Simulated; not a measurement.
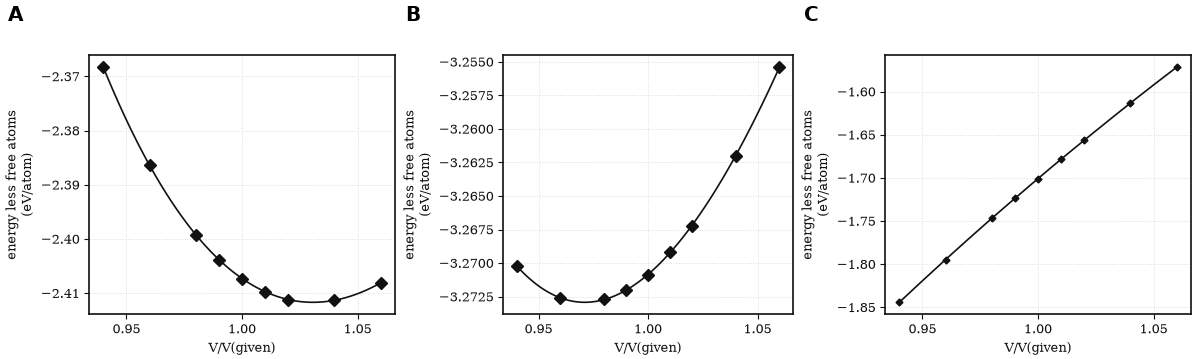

Each panel shows the energy less free atoms against V/V(given) for one of these solids: Bi, P6_3/mmc (No. 194), 105.5 Å³/atom; HgSe, F-43m (No. 216), 28.0 Å³/atom; LiPb, R-3m (No. 166), 22.2 Å³/atom.

Method: periodic Kohn-Sham DFT of a crystal at fixed atoms, scaled to the stated factor times the given cell; pressure positive in compression, energy less spherical unpolarised free atoms. Level: PBEsol, no spin-orbit coupling.

Match the panels to the solids.

A is HgSe (energy less free atoms from −2.4113 eV/atom to −2.3683 eV/atom, V0 28.84 Å³/atom, B0 52 GPa); B is LiPb (energy less free atoms from −3.2727 eV/atom to −3.2554 eV/atom, V0 21.57 Å³/atom, B0 36.9 GPa); C is Bi (energy less free atoms from −1.8442 eV/atom to −1.5717 eV/atom).

For Bi, limits of the calculation: no spin-orbit coupling on heavy atoms; the volumes run don't bracket the minimum of the energy, so any equilibrium value is extrapolated; the atomic fractions, and in a volume scan the shape, are frozen while scaling, which makes layered, chain and framework solids too stiff.

For HgSe, limits of the calculation: no spin-orbit coupling on heavy atoms.

For LiPb, limits of the calculation: no spin-orbit coupling on heavy atoms; the atomic fractions, and in a volume scan the shape, are frozen while scaling, which makes layered, chain and framework solids too stiff.

Time and hardware: 26 timed runs behind this (inputs of 2 atoms) needed 10 to 52 s of wall time each (median 16 s), on one thread of Arm Neoverse V1 or Arm Neoverse V2. Launch command: `dft run input.yaml --threads 1 --pin off --max-ram 3072MiB --backend cpu --events-out ev --progress --plain --runs-dir out`. The hosts were shared, and the program was a development build.
